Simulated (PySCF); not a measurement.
**PbS: band-structure run (part 1 of 2)**

- system: PbS (Fm-3m, 2 atoms in the cell)
- method: Kohn-Sham DFT of a periodic cell in Gaussian orbitals, PBEsol, DZVP-MOLOPT-SR/GTH-PBE, no spin polarisation (PySCF 2.14.0)

The structure derives from an entry of the Crystallography Open Database. It belongs to a series of runs on one base structure; here: functional = PBEsol.

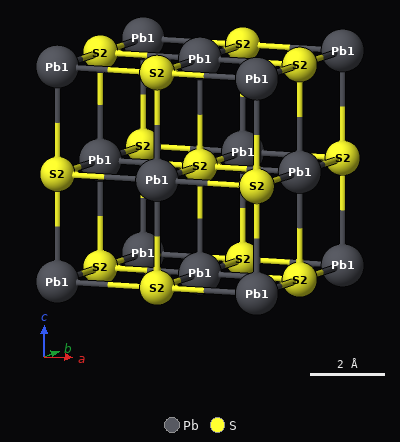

The structure (ball-and-stick view of the cell 4 times as large as that of the calculation, set on its symmetry axes, seen slightly off an axis; atoms are numbered from 1 in the order of the input). An atom can appear more than once, as a periodic image. Near neighbours in the periodic cell (some may lie outside the picture): Pb has 6 S at 2.97 Å; S has 6 Pb at 2.97 Å.

Key numbers:

- outcome: converged
- space group (tolerance 0.01 Å): Fm-3m (225)
- electrons treated: 10
- free energy: −375.2385 eV
- total energy: −375.2349 eV
- Fermi energy: 5.617 eV
- gap on the k-point mesh: 0.24 eV
- gap on the band path: 0.24 eV
- hardware: 4 threads of AMD EPYC (Zen 3), 192 GiB of memory available, shared host

Notes:

Spin–orbit coupling is left out, which matters for Pb.

Input:
```python
import json
import numpy as np
from pyscf.pbc import gto, scf, dft, df
from pyscf.pbc.tools import pyscf_ase
import spglib
from ase import Atoms
from ase.io import read

conv = read('PbS.cif')
a, x, z = spglib.find_primitive((conv.cell[:], conv.get_scaled_positions(), conv.numbers), symprec=1e-4)
atoms = Atoms(z, cell=a, scaled_positions=x, pbc=True)
cell = pyscf_ase.cell_from_ase(atoms)
cell.basis = {'Pb': 'DZVP-MOLOPT-SR-GTH-q4', 'S': 'DZVP-MOLOPT-SR-GTH-q6'}
cell.pseudo = {'Pb': 'GTH-PBE-q4', 'S': 'GTH-PBE-q6'}
cell.ke_cutoff = 66  # hartree
cell.exp_to_discard = 0.02
cell.precision = 1e-08
cell.space_group_symmetry = True
cell.symmorphic = False
cell.max_memory = 5880  # MB
cell.verbose = 4
cell.build()

res = {}
kpts = cell.make_kpts([4, 4, 4], space_group_symmetry=True, time_reversal_symmetry=True)
cell.space_group_symmetry = False  # the mesh holds the operations; no search on the supercells of the integral code
mf = dft.KRKS(cell, kpts, xc='pbesol')
mf = mf.multigrid_numint()
mf = mf.smearing(sigma=0.00183747, method='fermi')  # hartree
mf.conv_tol = 1e-07
mf.max_cycle = 60

atoms.calc = pyscf_ase.PySCF(method=mf)
print('ASE energy = %.8f eV' % atoms.get_potential_energy())
mf = atoms.calc.method_scan
res.update(converged=bool(mf.converged), e_tot=mf.e_tot, nelec=cell.nelectron, nao=cell.nao, mesh=list(map(int, cell.mesh)), a=cell.lattice_vectors().tolist(), coords=cell.atom_coords().tolist(),
           mo_energy=[np.real(x).tolist() for x in mf.mo_energy], mo_occ=[np.real(x).tolist() for x in mf.mo_occ])
res.update(e_free=mf.e_free, e_zero=mf.e_zero)
res.update(kpts=kpts.kpts_scaled_ibz.tolist(), weights=kpts.weights_ibz.tolist())
res['parts'] = {k: float(np.real(v)) for k, v in mf.scf_summary.items() if np.isscalar(v)}
json.dump(res, open('results.json', 'w'))
if not mf.converged:
    raise SystemExit('SCF not converged')

print('levels (eV)')
for i, kp in enumerate(res['kpts'][:40]):
    print('k %7.4f %7.4f %7.4f  ' % tuple(kp), ' '.join('%.3f' % (x * 27.211386) for x in res['mo_energy'][i][:10]))

mf = mf.to_khf()  # unfold to the whole mesh
kpts = mf.kpts
# Mulliken populations
dm, s = np.asarray(mf.make_rdm1()), np.asarray(mf.get_ovlp())
sites = cell.aoslice_by_atom()[:, 2:]
tot = np.einsum('kij,kji->i', dm, s).real / len(kpts)
res['mulliken'] = [cell.atom_charge(i) - tot[a0:a1].sum() for i, (a0, a1) in enumerate(sites)]
print('Mulliken charges', np.round(res['mulliken'], 5))

path = pyscf_ase.bandpath(cell, npoints=40)
scaled = path.kpts
e_kn = mf.get_bands(cell.get_abs_kpts(scaled))[0]
res.update(band_k=np.asarray(scaled).tolist(), bands=np.asarray(e_kn).real.tolist())
for kp, e in zip(scaled, np.asarray(e_kn).real):
    print('k %7.4f %7.4f %7.4f  ' % tuple(kp), ' '.join('%8.3f' % (x * 27.211386) for x in e[:11]))
res['done'] = True
json.dump(res, open('results.json', 'w'))
```

File PbS.cif:
```
data_PbS
_cell_length_a 5.93150000
_cell_length_b 5.93150000
_cell_length_c 5.93150000
_cell_angle_alpha 90.00000000
_cell_angle_beta 90.00000000
_cell_angle_gamma 90.00000000
_space_group_name_H-M_alt 'Fm-3m'
_space_group_name_Hall '-F 4 2 3'
_space_group_IT_number 225
loop_
_space_group_symop_operation_xyz
'x,y,z'
'-x,-y,-z'
'-y,x,z'
'y,-x,-z'
'-x,-y,z'
'x,y,-z'
'y,-x,z'
'-y,x,-z'
'x,-y,-z'
'-x,y,z'
'-y,-x,-z'
'y,x,z'
'-x,y,-z'
'x,-y,z'
'y,x,-z'
'-y,-x,z'
'z,x,y'
'-z,-x,-y'
'z,-y,x'
'-z,y,-x'
'z,-x,-y'
'-z,x,y'
'z,y,-x'
'-z,-y,x'
'-z,x,-y'
'z,-x,y'
'-z,-y,-x'
'z,y,x'
'-z,-x,y'
'z,x,-y'
'-z,y,x'
'z,-y,-x'
'y,z,x'
'-y,-z,-x'
'x,z,-y'
'-x,-z,y'
'-y,z,-x'
'y,-z,x'
'-x,z,y'
'x,-z,-y'
'-y,-z,x'
'y,z,-x'
'-x,-z,-y'
'x,z,y'
'y,-z,-x'
'-y,z,x'
'x,-z,y'
'-x,z,-y'
'x,y+1/2,z+1/2'
'-x,-y+1/2,-z+1/2'
'-y,x+1/2,z+1/2'
'y,-x+1/2,-z+1/2'
'-x,-y+1/2,z+1/2'
'x,y+1/2,-z+1/2'
'y,-x+1/2,z+1/2'
'-y,x+1/2,-z+1/2'
'x,-y+1/2,-z+1/2'
'-x,y+1/2,z+1/2'
'-y,-x+1/2,-z+1/2'
'y,x+1/2,z+1/2'
'-x,y+1/2,-z+1/2'
'x,-y+1/2,z+1/2'
'y,x+1/2,-z+1/2'
'-y,-x+1/2,z+1/2'
'z,x+1/2,y+1/2'
'-z,-x+1/2,-y+1/2'
'z,-y+1/2,x+1/2'
'-z,y+1/2,-x+1/2'
'z,-x+1/2,-y+1/2'
'-z,x+1/2,y+1/2'
'z,y+1/2,-x+1/2'
'-z,-y+1/2,x+1/2'
'-z,x+1/2,-y+1/2'
'z,-x+1/2,y+1/2'
'-z,-y+1/2,-x+1/2'
'z,y+1/2,x+1/2'
'-z,-x+1/2,y+1/2'
'z,x+1/2,-y+1/2'
'-z,y+1/2,x+1/2'
'z,-y+1/2,-x+1/2'
'y,z+1/2,x+1/2'
'-y,-z+1/2,-x+1/2'
'x,z+1/2,-y+1/2'
'-x,-z+1/2,y+1/2'
'-y,z+1/2,-x+1/2'
'y,-z+1/2,x+1/2'
'-x,z+1/2,y+1/2'
'x,-z+1/2,-y+1/2'
'-y,-z+1/2,x+1/2'
'y,z+1/2,-x+1/2'
'-x,-z+1/2,-y+1/2'
'x,z+1/2,y+1/2'
'y,-z+1/2,-x+1/2'
'-y,z+1/2,x+1/2'
'x,-z+1/2,y+1/2'
'-x,z+1/2,-y+1/2'
'x+1/2,y,z+1/2'
'-x+1/2,-y,-z+1/2'
'-y+1/2,x,z+1/2'
'y+1/2,-x,-z+1/2'
'-x+1/2,-y,z+1/2'
'x+1/2,y,-z+1/2'
'y+1/2,-x,z+1/2'
'-y+1/2,x,-z+1/2'
'x+1/2,-y,-z+1/2'
'-x+1/2,y,z+1/2'
'-y+1/2,-x,-z+1/2'
'y+1/2,x,z+1/2'
'-x+1/2,y,-z+1/2'
'x+1/2,-y,z+1/2'
'y+1/2,x,-z+1/2'
'-y+1/2,-x,z+1/2'
'z+1/2,x,y+1/2'
'-z+1/2,-x,-y+1/2'
'z+1/2,-y,x+1/2'
'-z+1/2,y,-x+1/2'
'z+1/2,-x,-y+1/2'
'-z+1/2,x,y+1/2'
'z+1/2,y,-x+1/2'
'-z+1/2,-y,x+1/2'
'-z+1/2,x,-y+1/2'
'z+1/2,-x,y+1/2'
'-z+1/2,-y,-x+1/2'
'z+1/2,y,x+1/2'
'-z+1/2,-x,y+1/2'
'z+1/2,x,-y+1/2'
'-z+1/2,y,x+1/2'
'z+1/2,-y,-x+1/2'
'y+1/2,z,x+1/2'
'-y+1/2,-z,-x+1/2'
'x+1/2,z,-y+1/2'
'-x+1/2,-z,y+1/2'
'-y+1/2,z,-x+1/2'
'y+1/2,-z,x+1/2'
'-x+1/2,z,y+1/2'
'x+1/2,-z,-y+1/2'
'-y+1/2,-z,x+1/2'
'y+1/2,z,-x+1/2'
'-x+1/2,-z,-y+1/2'
'x+1/2,z,y+1/2'
'y+1/2,-z,-x+1/2'
'-y+1/2,z,x+1/2'
'x+1/2,-z,y+1/2'
'-x+1/2,z,-y+1/2'
'x+1/2,y+1/2,z'
'-x+1/2,-y+1/2,-z'
'-y+1/2,x+1/2,z'
'y+1/2,-x+1/2,-z'
'-x+1/2,-y+1/2,z'
'x+1/2,y+1/2,-z'
'y+1/2,-x+1/2,z'
'-y+1/2,x+1/2,-z'
'x+1/2,-y+1/2,-z'
'-x+1/2,y+1/2,z'
'-y+1/2,-x+1/2,-z'
'y+1/2,x+1/2,z'
'-x+1/2,y+1/2,-z'
'x+1/2,-y+1/2,z'
'y+1/2,x+1/2,-z'
'-y+1/2,-x+1/2,z'
'z+1/2,x+1/2,y'
'-z+1/2,-x+1/2,-y'
'z+1/2,-y+1/2,x'
'-z+1/2,y+1/2,-x'
'z+1/2,-x+1/2,-y'
'-z+1/2,x+1/2,y'
'z+1/2,y+1/2,-x'
'-z+1/2,-y+1/2,x'
'-z+1/2,x+1/2,-y'
'z+1/2,-x+1/2,y'
'-z+1/2,-y+1/2,-x'
'z+1/2,y+1/2,x'
'-z+1/2,-x+1/2,y'
'z+1/2,x+1/2,-y'
'-z+1/2,y+1/2,x'
'z+1/2,-y+1/2,-x'
'y+1/2,z+1/2,x'
'-y+1/2,-z+1/2,-x'
'x+1/2,z+1/2,-y'
'-x+1/2,-z+1/2,y'
'-y+1/2,z+1/2,-x'
'y+1/2,-z+1/2,x'
'-x+1/2,z+1/2,y'
'x+1/2,-z+1/2,-y'
'-y+1/2,-z+1/2,x'
'y+1/2,z+1/2,-x'
'-x+1/2,-z+1/2,-y'
'x+1/2,z+1/2,y'
'y+1/2,-z+1/2,-x'
'-y+1/2,z+1/2,x'
'x+1/2,-z+1/2,y'
'-x+1/2,z+1/2,-y'
loop_
_atom_site_label
_atom_site_type_symbol
_atom_site_symmetry_multiplicity
_atom_site_Wyckoff_symbol
_atom_site_fract_x
_atom_site_fract_y
_atom_site_fract_z
_atom_site_occupancy
Pb1 Pb 4 a 0.0000000000 0.0000000000 0.0000000000 1
S1 S 4 b 0.5000000000 0.0000000000 0.0000000000 1
```

Command:
```bash
OMP_NUM_THREADS=4 python -u run.py > log
```

The program's output:
```
Discarded 0 diffused primitive functions, 0 contracted functions

PySCF version 2.14.0

[INPUT] verbose = 4
[INPUT] num. atoms = 2
[INPUT] num. electrons = 10
[INPUT] charge = 0
[INPUT] spin (= nelec alpha-beta = 2S) = 0
[INPUT] symmetry False subgroup None
[INPUT] Mole.unit = angstrom
[INPUT] Symbol           X                Y                Z      unit          X                Y                Z       unit  Magmom
[INPUT]  1 Pb     0.000000000000   0.000000000000   0.000000000000 AA    0.000000000000   0.000000000000   0.000000000000 Bohr   0.0
[INPUT]  2 S      2.965750000000   2.965750000000   2.965750000000 AA    5.604455253929   5.604455253929   5.604455253929 Bohr   0.0

nuclear repulsion = -12.9682544134327
number of shells = 6
number of NR pGTOs = 81
number of NR cGTOs = 26
basis = {'Pb': 'DZVP-MOLOPT-SR-GTH-q4', 'S': 'DZVP-MOLOPT-SR-GTH-q6'}
ecp = {}
lattice vectors  a1 [0.000000000, 5.604455254, 5.604455254]
                 a2 [5.604455254, 0.000000000, 5.604455254]
                 a3 [5.604455254, 5.604455254, 0.000000000]
dimension = 3
low_dim_ft_type = None
Cell volume = 352.071
exp_to_discard = 0.02
rcut = 29.603194992174124 (nimgs = [5 5 5])
precision = 1e-08
pseudo = {'Pb': 'GTH-PBE-q4', 'S': 'GTH-PBE-q6'}
ke_cutoff = 66
    = [31 31 31] mesh (29791 PWs)
[Cell] Point group symbol:  m-3m
time reversal: False
k-points in IBZ                         weights
  0:  0.000000,  0.000000,  0.000000    1/64
  1:  0.500000,  0.500000,  0.000000    3/64
  2:  0.500000,  0.500000,  0.500000    4/64
  3:  0.750000,  0.500000,  0.250000    6/64
  4:  0.750000,  0.750000,  0.000000    6/64
  5:  0.750000,  0.750000,  0.250000    24/64
  6:  0.750000,  0.750000,  0.500000    12/64
  7:  0.750000,  0.750000,  0.750000    8/64
Create scanner for <class 'pyscf.pbc.scf.smearing.SmearingKsymAdaptedKRKS'>
Set new lattice vectors
[[0.      2.96575 2.96575]
 [2.96575 0.      2.96575]
 [2.96575 2.96575 0.     ]]
New geometry
   1 Pb     0.000000000000   0.000000000000   0.000000000000 AA    0.000000000000   0.000000000000   0.000000000000 Bohr
   2 S      2.965750000000   2.965750000000   2.965750000000 AA    5.604455253929   5.604455253929   5.604455253929 Bohr
Discarded 0 diffused primitive functions, 0 contracted functions
time reversal: False
k-points in IBZ                         weights
  0:  0.000000,  0.000000,  0.000000    1/64
  1: -0.000000, -0.000000,  0.250000    1/64
  2: -0.000000, -0.000000,  0.500000    1/64
  3: -0.000000, -0.000000,  0.750000    1/64
  4:  0.000000,  0.250000, -0.000000    1/64
  5:  0.000000,  0.250000,  0.250000    1/64
  6: -0.000000,  0.250000,  0.500000    1/64
  7: -0.000000,  0.250000,  0.750000    1/64
  8:  0.000000,  0.500000, -0.000000    1/64
  9:  0.000000,  0.500000,  0.250000    1/64
 10:  0.000000,  0.500000,  0.500000    1/64
 11: -0.000000,  0.500000,  0.750000    1/64
 12:  0.000000,  0.750000, -0.000000    1/64
 13:  0.000000,  0.750000,  0.250000    1/64
 14:  0.000000,  0.750000,  0.500000    1/64
 15:  0.000000,  0.750000,  0.750000    1/64
 16:  0.250000,  0.000000,  0.000000    1/64
 17:  0.250000,  0.000000,  0.250000    1/64
 18:  0.250000, -0.000000,  0.500000    1/64
 19:  0.250000, -0.000000,  0.750000    1/64
 20:  0.250000,  0.250000,  0.000000    1/64
 21:  0.250000,  0.250000,  0.250000    1/64
 22:  0.250000,  0.250000,  0.500000    1/64
 23:  0.250000,  0.250000,  0.750000    1/64
 24:  0.250000,  0.500000, -0.000000    1/64
 25:  0.250000,  0.500000,  0.250000    1/64
 26:  0.250000,  0.500000,  0.500000    1/64
 27:  0.250000,  0.500000,  0.750000    1/64
 28:  0.250000,  0.750000, -0.000000    1/64
 29:  0.250000,  0.750000,  0.250000    1/64
 30:  0.250000,  0.750000,  0.500000    1/64
 31:  0.250000,  0.750000,  0.750000    1/64
 32:  0.500000,  0.000000,  0.000000    1/64
 33:  0.500000,  0.000000,  0.250000    1/64
 34:  0.500000,  0.000000,  0.500000    1/64
 35:  0.500000, -0.000000,  0.750000    1/64
 36:  0.500000,  0.250000,  0.000000    1/64
 37:  0.500000,  0.250000,  0.250000    1/64
 38:  0.500000,  0.250000,  0.500000    1/64
 39:  0.500000,  0.250000,  0.750000    1/64
 40:  0.500000,  0.500000,  0.000000    1/64
 41:  0.500000,  0.500000,  0.250000    1/64
 42:  0.500000,  0.500000,  0.500000    1/64
 43:  0.500000,  0.500000,  0.750000    1/64
 44:  0.500000,  0.750000, -0.000000    1/64
 45:  0.500000,  0.750000,  0.250000    1/64
 46:  0.500000,  0.750000,  0.500000    1/64
 47:  0.500000,  0.750000,  0.750000    1/64
 48:  0.750000,  0.000000,  0.000000    1/64
 49:  0.750000, -0.000000,  0.250000    1/64
 50:  0.750000,  0.000000,  0.500000    1/64
 51:  0.750000,  0.000000,  0.750000    1/64
 52:  0.750000,  0.250000, -0.000000    1/64
 53:  0.750000,  0.250000,  0.250000    1/64
 54:  0.750000,  0.250000,  0.500000    1/64
 55:  0.750000,  0.250000,  0.750000    1/64
 56:  0.750000,  0.500000,  0.000000    1/64
 57:  0.750000,  0.500000,  0.250000    1/64
 58:  0.750000,  0.500000,  0.500000    1/64
 59:  0.750000,  0.500000,  0.750000    1/64
 60:  0.750000,  0.750000,  0.000000    1/64
 61:  0.750000,  0.750000,  0.250000    1/64
 62:  0.750000,  0.750000,  0.500000    1/64
 63:  0.750000,  0.750000,  0.750000    1/64
time reversal: False
```
